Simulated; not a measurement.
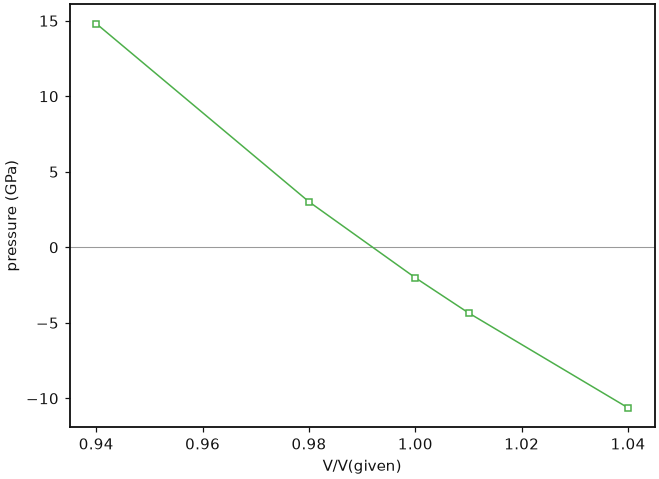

Plotted: pressure against V/V(given) for ZrO₂, space group P4_2/nmc (No. 137).

Starting cell:
```
CELL_PARAMETERS angstrom
3.59610 0.00000 0.00000
0.00000 3.59610 0.00000
0.00000 0.00000 5.17700
ATOMIC_POSITIONS crystal
Zr 0.00000 0.00000 0.00000
Zr 0.50000 0.50000 0.50000
O 0.00000 0.50000 0.20300
O 0.00000 0.50000 0.70300
O 0.50000 0.00000 0.29700
O 0.50000 0.00000 0.79700
```

Calculation: periodic Kohn-Sham DFT of a crystal at fixed atoms, scaled to the stated factor times the given cell; pressure positive in compression. Level: PBEsol.

- method: all-electron PAW
- relativity: scalar
- k mesh: 6×6×4
- occupations: Fermi–Dirac
- smearing width: 0.01 eV
- nucleus: Gaussian

V(given) is 11.16 Å³/atom.

From this curve and the settings, what does the calculation give for the largest field gradient Vzz at the same points?

The largest field gradient Vzz falls from 5.123 1e21 V/m² at V/V(given) 0.94 to 4.646 1e21 V/m² at 1.04.

```json
{"V/V(given)": "0.94", "largest field gradient Vzz (1e21 V/m²)": "5.123"}
{"V/V(given)": "0.98", "largest field gradient Vzz (1e21 V/m²)": "4.923"}
{"V/V(given)": "1.00", "largest field gradient Vzz (1e21 V/m²)": "4.827"}
{"V/V(given)": "1.01", "largest field gradient Vzz (1e21 V/m²)": "4.781"}
{"V/V(given)": "1.04", "largest field gradient Vzz (1e21 V/m²)": "4.646"}
```

Limits of the calculation: the atomic fractions, and in a volume scan the shape, are frozen while scaling, which makes layered, chain and framework solids too stiff.

Time and hardware: 5 timed runs behind this (inputs of 6 atoms) took 5.7 to 14 s of wall time each (median 6 s), on 2 threads of Intel Xeon Platinum 8488C (Sapphire Rapids). Launch command: `dft run input.yaml --threads 2 --pin off --max-ram 8192MiB --backend cpu --events-out ev --progress --plain --runs-dir out`. The hosts were shared, so the times are rough. The program was a development build.
